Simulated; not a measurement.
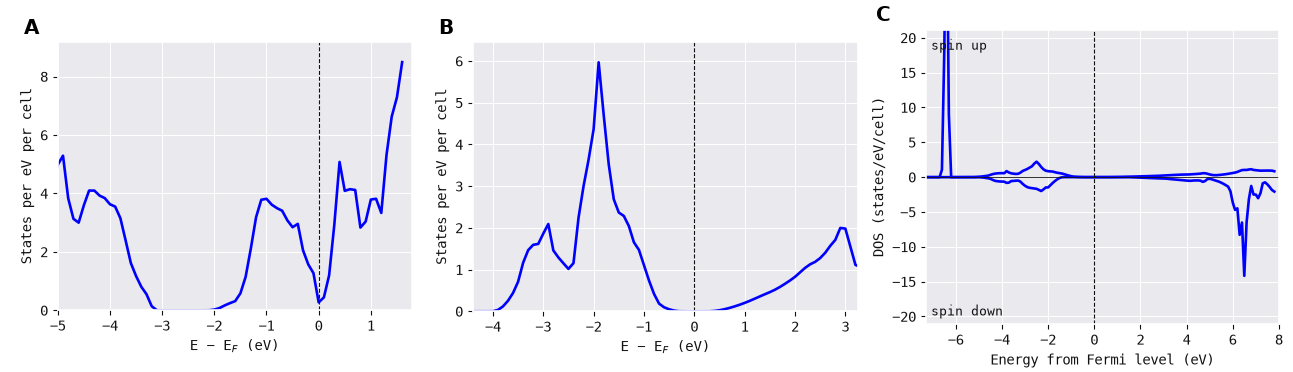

Three computed total densities of states (energies from the Fermi level, put mid-gap where there is a gap).

Match each plot to its system.
1. GdN, space group Fm-3m (No. 225), 2 atoms in the cell, rocksalt type; PBE0 + D4, the program
2. LaAs, space group Fm-3m (No. 225), 2 atoms in the cell, rocksalt type; B3LYP, the program
3. LaI, space group P6_3/mmc (No. 194), 4 atoms in the cell, LaI type; PBE+U by linear response, the program

A is 3 (LaI: metal, 4 atoms in the cell); B is 2 (LaAs: gap 0.5 eV, 2 atoms in the cell); C is 1 (GdN: gap 0.7 eV, 2 atoms in the cell).

Timing: 3 timed runs behind this (inputs of 2 to 4 atoms) needed 13 to 39 s of wall time each, on 4 threads of various AMD EPYC, Arm Neoverse and Intel Xeon processors. The hosts were shared with other jobs. The program was a development build.
